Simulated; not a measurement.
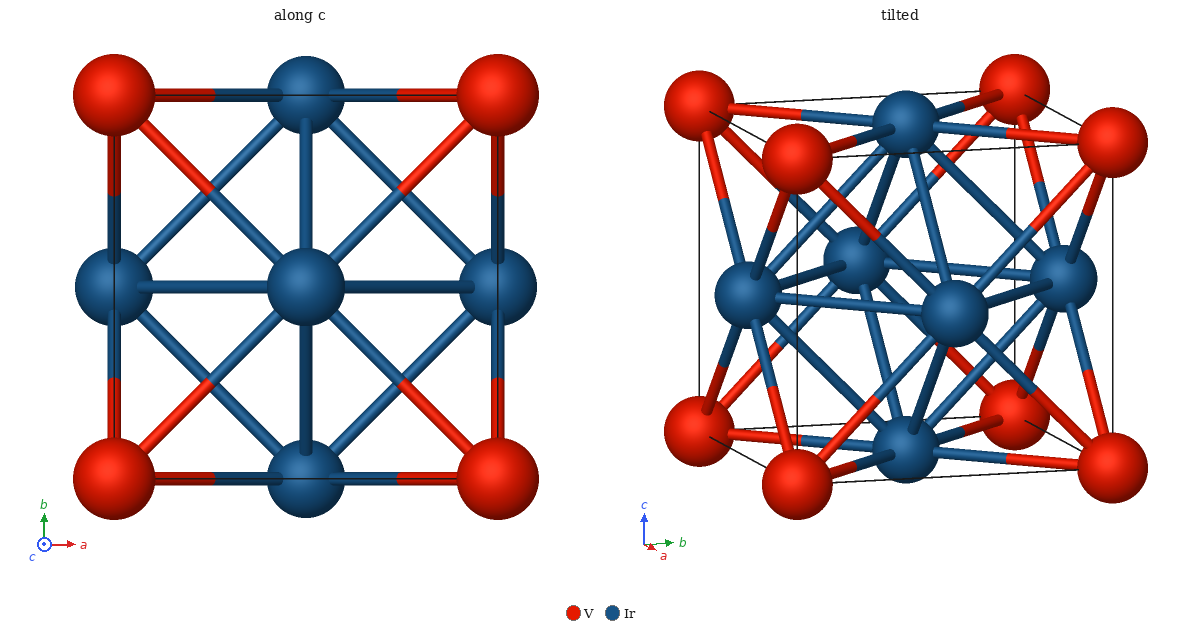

Shown here is a ball-and-stick view of the crystal, taken along the c axis and slightly off an axis. One simulation cell is framed, with atoms on its boundary repeated.

The input file of the run:
```yaml
crystal:
  lattice:
    - [3.7710296811, 0.0, 0.0]
    - [0.0, 3.7710296811, 0.0]
    - [0.0, 0.0, 3.7710296811]
  atoms:
    - { symbol: V, position: [0.0, 0.0, 0.0] }
    - { symbol: Ir, position: [0.0, 0.5, 0.5] }
    - { symbol: Ir, position: [0.5, 0.0, 0.5] }
    - { symbol: Ir, position: [0.5, 0.5, 0.0] }
basis:
  ecutwfc: 500
kpoints:
  mp_grid: { grid: [12, 12, 12] }
hamiltonian:
  xc: r2scan
scf:
  occupations: { method: gaussian, width: 0.1 }
output:
  forces: true
  stress: true
  eigenvalues: true
  write_density: true
  write_potential: true
  elf: true
  volumetric_format: npy
```
Run as:
```sh
dft run input.yaml --threads 1 --pin off --max-ram 2560MiB --backend cpu --events-out ev --progress --plain --runs-dir out
```

Level of theory and settings: unnamed code, DFT r2SCAN, scalar-relativistic, plane waves, PAW, a cutoff energy of 500 eV, 12×12×12 k-mesh, Gaussian smearing of 0.1 eV, no spin polarisation.

**What is the electronic character?**

No gap: in this calculation bands cross the Fermi level.

**Give the pressure and its sign.**

The computed pressure is 11.4 GPa (compressed: it would expand).

It derives from a structure based on an entry of the Crystallography Open Database. The cell was then strained or its atoms displaced on purpose. The program was used for an electronic-structure calculation on it.

At this level of theory the run's own cell isn't at rest (compressed, at 11 GPa), so its distances can differ from those at equilibrium, the more so the softer the solid.

The r2SCAN single point behind this (4 atoms in its input) needed 25 s of wall time on one thread of Arm Neoverse V2, with a peak memory of 0.55 GiB. The host was shared, and the program was a development build.
